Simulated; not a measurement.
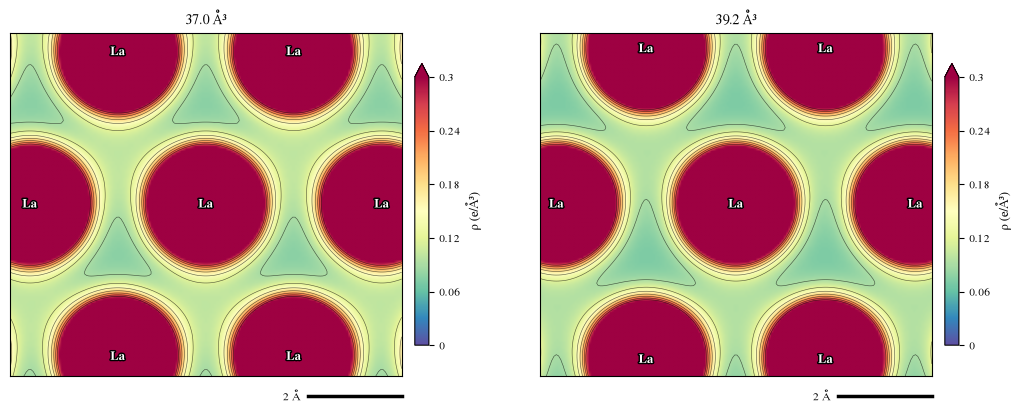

La. The valence electron density of cells scaled evenly to different volumes (given per atom above each panel), on the (001) plane of each (indices in the axes of the cell below), at one length scale and on one colour scale.

Method: DFT, LDA, PAW with the program's default frozen-core files, scalar-relativistic.

The density is the valence pseudo-density of a PAW calculation; it isn't the true density close to the nuclei.

The largest cell:

```xyz
2
Lattice="3.8236 0.0000 0.0000 -1.9118 3.3113 0.0000 0.0000 0.0000 6.1890" Properties=species:S:1:pos:R:3 pbc="T T T"
La    0.0000    2.2075    1.5473
La    1.9118    1.1038    4.6418
```

| volume (Å³/atom) | La–La contact in the plane (Å) | ρ at its midpoint (e/Å³) | pressure (GPa) | 
| --- | --- | --- | --- |
| 36.96 | 3.750 | 0.096 | −3.0 | 
| 37.70 | 3.775 | ? | ? | 
| 39.18 | 3.824 | 0.088 | −4.1 | 

> What values belong in the row with question marks?

Over the known rows ln ρ falls by 1.18 per Å of La–La distance (the line through the two), which gives 0.093 e/Å³ at 3.775 Å; the calculation gives 0.093 e/Å³. For the pressure, a straight line in volume between the neighbouring rows gives −3.4 GPa; the calculation gives −3.4.

Time and hardware: 3 timed runs behind this (inputs of 2 atoms) needed 5.3 to 11 s of wall time each, on one thread of Intel Xeon 6975P-C (Granite Rapids). Launch command: `dft run input.yaml --threads 1 --pin off --max-ram 3072MiB --backend cpu --events-out ev --progress --plain --runs-dir out`. The hosts were shared with other jobs. The program was a development build.
